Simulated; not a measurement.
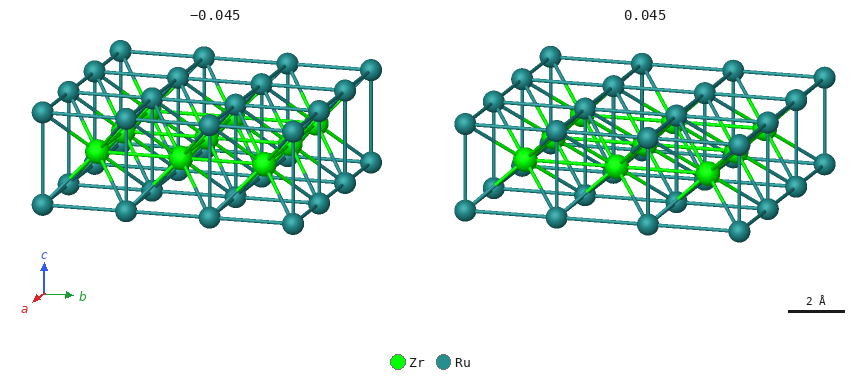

Crystalline ZrRu (set up in Pm-3m), under biaxial strain in the a–b plane (c relaxed, atoms fixed by symmetry), with energies (extrapolated to zero smearing) counted from the relaxed crystal, which is the row at zero. The picture shows the first and the last member. Style: ball-and-stick. Shown: the cell of the calculation, repeated 3 × 3 × 1 with one cell outlined, slightly off an axis.

Computed with an electronic-structure code: DFT PBE, scalar-relativistic, plane waves, PAW. Settings: plane-wave cutoff 420 eV; k-point mesh 14 × 14 × 14; occupations gaussian; smearing width 0.1 eV; no spin polarisation; force threshold 0.008 eV/Å.

```json
{"strain": "−0.045", "energy (meV/atom)": "82.89", "a (Å)": "3.123", "c (Å)": "3.404"}
{"strain": "−0.03", "energy (meV/atom)": "37.44", "a (Å)": "3.172", "c (Å)": "3.346"}
{"strain": "−0.015", "energy (meV/atom)": "9.32", "a (Å)": "3.221", "c (Å)": "3.304"}
{"strain": "0.0", "energy (meV/atom)": "0.00", "a (Å)": "3.270", "c (Å)": "3.270"}
{"strain": "0.015", "energy (meV/atom)": "8.97", "a (Å)": "3.319", "c (Å)": "3.241"}
{"strain": "0.03", "energy (meV/atom)": "?", "a (Å)": "?", "c (Å)": "?"}
{"strain": "0.045", "energy (meV/atom)": "77.16", "a (Å)": "3.417", "c (Å)": "3.189"}
```

Fill in the missing row.

Answer. A parabola through three neighbouring rows (0.0, 0.015, 0.045) gives, with Lagrange weights, (−0.3333)(0.00) + (1.0000)(8.97) + (0.3333)(77.16) = 34.69 meV/atom. The calculation gives 35.05 meV/atom (a = 3.368 Å, c = 3.214 Å). The estimate is 0.36 meV/atom too low. From the first member to the last: Ru–Ru 3.123 → 3.417 Å, Zr–Zr 3.123 → 3.417 Å, Ru–Ru 3.404 → 3.189 Å.

The whole series:

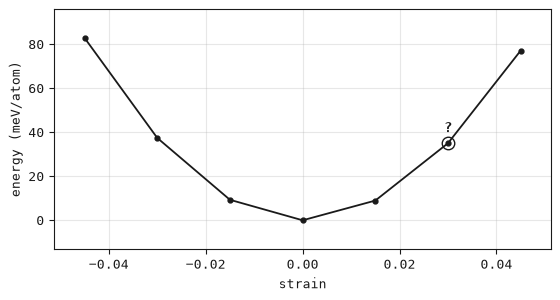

Wall time of the runs with 2 atoms in the input, where recorded: PBE single point, 6.4 s; PBE cell relaxation (6 runs), 26 to 59 s each. They ran on one thread (processor not recorded). Launch command of the longest: `dft run input.yaml --threads 1 --pin off --max-ram 1331MiB --backend cpu --events-out ev --progress --plain --runs-dir out`. Each time covers all that its run computed. The program was a development build.
